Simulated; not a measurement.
Input of the run:

```yaml
crystal:
  lattice:
    - [4.738, 0.0, 0.0]
    - [0.0, 4.738, 0.0]
    - [0.0, 0.0, 3.1865]
  atoms:
    - { symbol: Sn, position: [0.5, 0.5, 0.5] }
    - { symbol: Sn, position: [0.0, 0.0, 0.0] }
    - { symbol: O, position: [0.8071, 0.1929, 0.5] }
    - { symbol: O, position: [0.6929, 0.6929, 0.0] }
    - { symbol: O, position: [0.1929, 0.8071, 0.5] }
    - { symbol: O, position: [0.3071, 0.3071, 0.0] }
hamiltonian:
  xc: lda
  pseudopotentials: { kind: paw }
kpoints:
  mp_grid: { grid: [6, 6, 8] }
  band_path:
    path:
      - [[0.0, 0.0, 0.0], [0.0, 0.5, 0.0], [0.5, 0.5, 0.0], [0.0, 0.0, 0.0], [0.0, 0.0, 0.5], [0.0, 0.5, 0.5], [0.5, 0.5, 0.5], [0.0, 0.0, 0.5]]
      - [[0.0, 0.5, 0.0], [0.0, 0.5, 0.5]]
      - [[0.5, 0.5, 0.0], [0.5, 0.5, 0.5]]
    npoints: 14
scf:
  occupations: { method: fermi_dirac, width: 0.05 }
  n_extra_bands: 15
output:
  forces: true
  stress: true
  eigenvalues: true
  fatbands: false
  write_density: true
  write_potential: true
  elf: true
  volumetric_format: npy
```

System: rutile-type SnO$_{2}$, space group P4_2/mnm (No. 136), 6 atoms in the cell.

Computed with an electronic-structure code: LDA, built-in PAW, no spin polarisation, no spin-orbit coupling, 6×6×8 k mesh, 420 eV cutoff.

What does the calculation give for the electronic structure? The path is Γ–X–M–Γ–Z–R–A–Z|X–R|M–A.

The bands leave a gap. The gap along this path is 1.13 eV and direct: both edges lie at Γ. The top valence level at Γ is a single band, not degenerate (spin aside). The top valence band spans 1.3 eV and the lowest conduction band 5.2 eV. The direct gaps are 7.01 eV at R, 5.56 eV at A and 1.13 eV at Γ.

The PAW data sets were made with another functional. LDA, GGA and most meta-GGA functionals understate gaps.

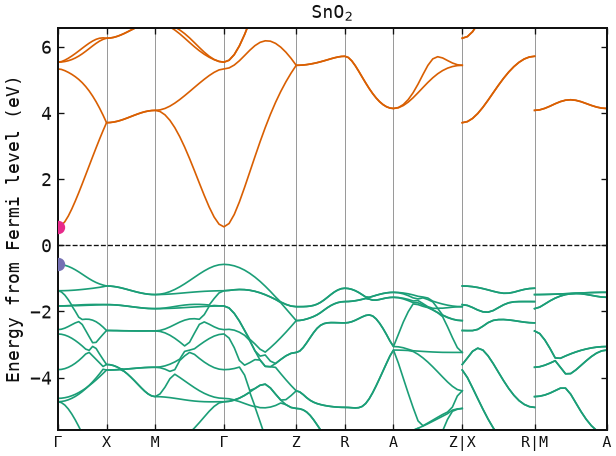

Band structure. Energies are counted from the Fermi level.

Timing: the LDA band structure behind this (6 atoms in its input) took 16 s of wall time on 2 threads of Intel Xeon at 2.5 GHz (Skylake/Cascade Lake), with a peak memory of 0.51 GiB. Launch command: `dft run input.yaml --threads 2 --pin off --max-ram 5632MiB --backend cpu --events-out ev --progress --plain --runs-dir out`. The host was shared, and the program was a development build.
